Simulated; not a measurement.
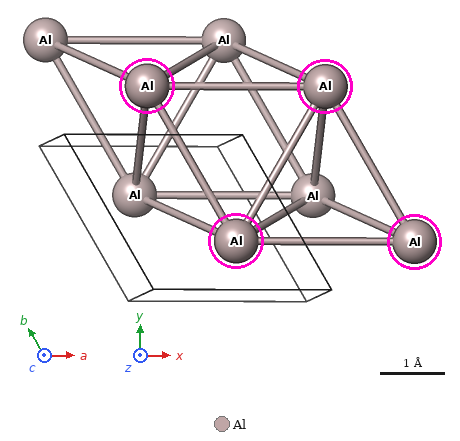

Energy scan for solid Al (P6_3/mmc), in which Al1 (one in each cell of 2 atoms) is moved over the plane of the Cartesian directions x and y, all else fixed. The picture shows the reference cell. The ringed atoms are those of the scanned coordinate. Style: ball-and-stick. Shown: the cell of the calculation, repeated 2 × 2 × 1 with one cell outlined, nearly along the normal of the scanned plane.

The calculation used an electronic-structure code, DFT PBE+D3(BJ), scalar-relativistic, plane waves, PAW. Set-up: plane-wave cutoff 420 eV; k-point mesh 18 × 18 × 10; occupations gaussian; smearing width 0.15 eV; no spin polarisation. Energies (free energies at the smearing named) are counted from the cell as listed in its source, which wasn't relaxed.

Input
```yaml
crystal:
  lattice:
    - [2.8124553515, 0.0, 0.0]
    - [-1.4062276757, 2.4356577814, 0.0]
    - [0.0, 0.0, 4.86685]
  atoms:
    - { symbol: Al, position: [0.6666666667, 0.3333333333, 0.75] }
    - { symbol: Al, position: [0.3333333333, 0.6666666667, 0.25] }
basis:
  ecutwfc: 420
kpoints:
  mp_grid: { grid: [18, 18, 10] }
hamiltonian:
  xc: pbe
  dispersion: d3bj
scf:
  occupations: { method: gaussian, width: 0.15 }
output:
  forces: true
  stress: true
  eigenvalues: true
  write_density: true
  write_potential: true
  elf: true
  volumetric_format: npy
```

Command:
```bash
dft run input.yaml --threads 1 --pin off --max-ram 2560MiB --backend cpu --events-out ev --progress --plain --runs-dir out
```

Question: Give the energy at each point on a grid with rows −0.60, −0.30, 0.00, 0.30, 0.60 and columns −0.60, −0.30, 0.00, 0.30, 0.60 (displacement along x (Å); displacement along y (Å)).

Answer: Rows: displacement along x (Å); columns: displacement along y (Å); values in meV/cell.

```csv
,−0.60,−0.30,0.00,0.30,0.60
−0.60,115,72,122,225,314
−0.30,161,50,34,81,134
0.00,180,42,0,26,65
0.30,161,50,34,81,134
0.60,115,72,122,225,314
```

In pairs of (displacement along x (Å); displacement along y (Å)): the lowest computed point lies at (0.00, 0.00) (0 meV/cell), the highest at (−0.60, 0.60), (0.60, 0.60) (314 meV/cell).

As a map, interpolated between the computed points (dots):

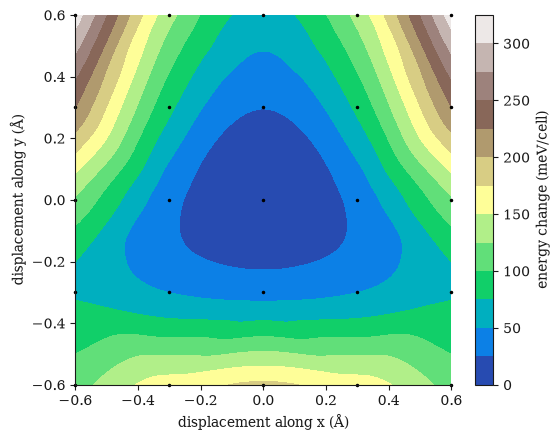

Timing: 15 of the runs behind this (PBE+D3(BJ) single point; inputs of 2 atoms) took 4.7 to 23 s of wall time each (median 14 s), on one thread of Intel Xeon Platinum 8259CL (Skylake/Cascade Lake). The hosts were shared, so the times are rough. The program was a development build.
